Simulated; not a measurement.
Read the following structure.

```cif
data_structure
_symmetry_space_group_name_H-M 'P -3 m 1'
_symmetry_Int_Tables_number 164
_cell_length_a 4.9292
_cell_length_b 4.9292
_cell_length_c 11.9241
_cell_angle_alpha 90.000
_cell_angle_beta 90.000
_cell_angle_gamma 120.000
_cell_volume 250.91
loop_
_atom_site_label
_atom_site_type_symbol
_atom_site_symmetry_multiplicity
_atom_site_Wyckoff_symbol
_atom_site_fract_x
_atom_site_fract_y
_atom_site_fract_z
_atom_site_occupancy
Sr1 Sr 2 d 0.66667 0.33333 0.66247 1
Sr2 Sr 1 a 0.00000 0.00000 0.00000 1
Cl1 Cl 2 d 0.66667 0.33333 0.91562 1
Cl2 Cl 2 d 0.33333 0.66667 0.57809 1
Cl3 Cl 2 c 0.00000 0.00000 0.25314 1
```

**What crystal do these data define?**

Its composition is SrCl2. Space group: P-3m1 (No. 164). Lattice: primitive hexagonal. Cell content: 3 Sr, 6 Cl, that is 3 formula units. Each Sr atom is coordinated by eight Cl in a cubic arrangement at 2.87 to 3.02 Å. Cl is linked to four Sr in a tetrahedral arrangement at 2.87 to 3.02 Å. The bonds build a three-dimensional framework.

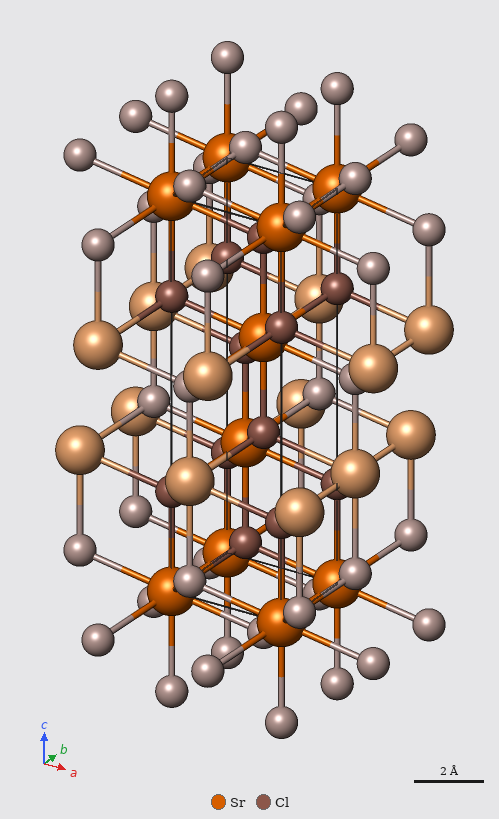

A ball-and-stick picture of a crystal structure, seen slightly off an axis. The lines enclose the conventional unit cell; boundary atoms appear with their images. Bonded neighbours in the next cells are drawn too, in fainter colours.

It goes back to a structure as deposited in the Crystallography Open Database. The crystal was then opened or pressed together across a cut. An electronic-structure calculation with the program was run on it.

Time and hardware: the LDA single point behind this (9 atoms in its input) needed 10 s on 2 threads (processor not recorded). Launch command: `dft run input.yaml --threads 2 --pin off --max-ram 2560MiB --backend cpu --events-out ev --progress --plain --runs-dir out`. The program was a development build.
